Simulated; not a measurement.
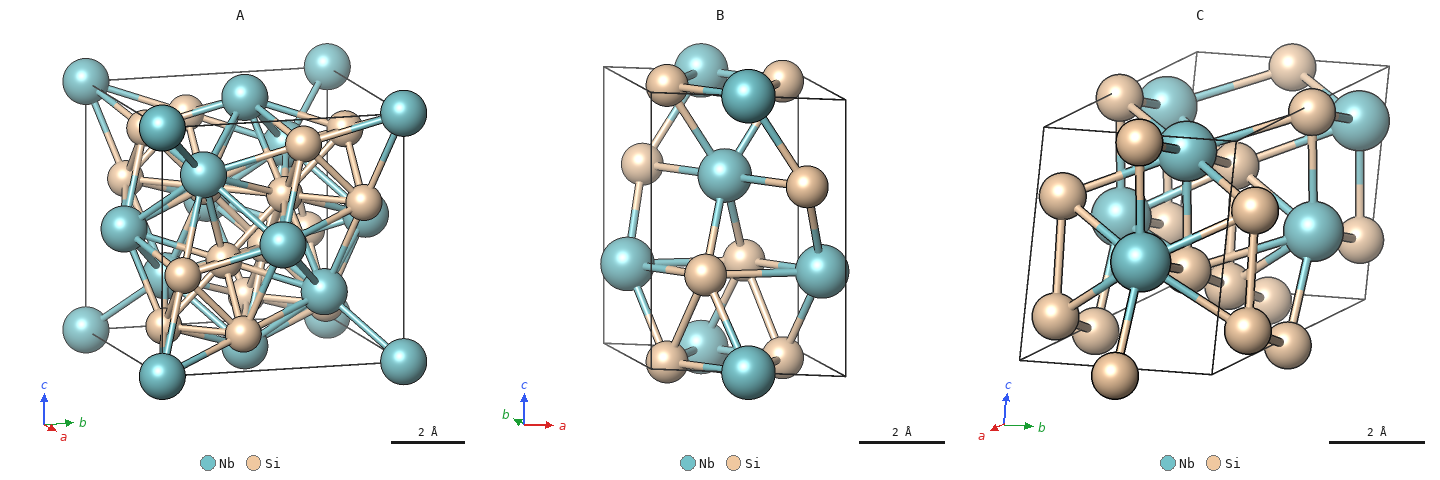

Three structures of NbSi$_{2}$, each relaxed to rest (conventional cells in solid outline, small ones repeated, each panel with its own scale). Method: DFT PBE, scalar-relativistic, plane waves, PAW, without spin polarisation.

Name the structure in each panel.

Answer. A: cubic Laves phase (C15, MgCu₂ type), Fd-3m; B: 9 atoms a cell on a primitive hexagonal lattice, P6_422; C: 12 atoms a cell on a base-centred monoclinic lattice, Cm.

Which of these is lowest in energy, and how far above it do the others lie?

Answer. B, then C (+307 meV/atom) and A (+579 meV/atom), energies at zero smearing.

Collect the results in a table.

Answer.
| panel | structure | E − E(lowest) (meV/atom) | volume (Å³/atom) | gap (eV) |
| --- | --- | --- | --- | --- |
| B | P6_422 | 0 | 14.7 | metal |
| C | Cm | 307 | 15.3 | metal |
| A | Fd-3m | 579 | 14.0 | metal |

Some of these may be structure types tried for this composition rather than known phases, and the most stable form need not be among them. Gaps are taken on the k-mesh, the band path or extra points of each run.

Run times: 3 timed runs behind this (PBE cell relaxation; inputs of 6 to 9 atoms) needed 17 s to 3.3 min of wall time each, on one thread of Arm Neoverse V1 or Arm Neoverse V2. The hosts were shared, so the times are rough. The program was a development build.
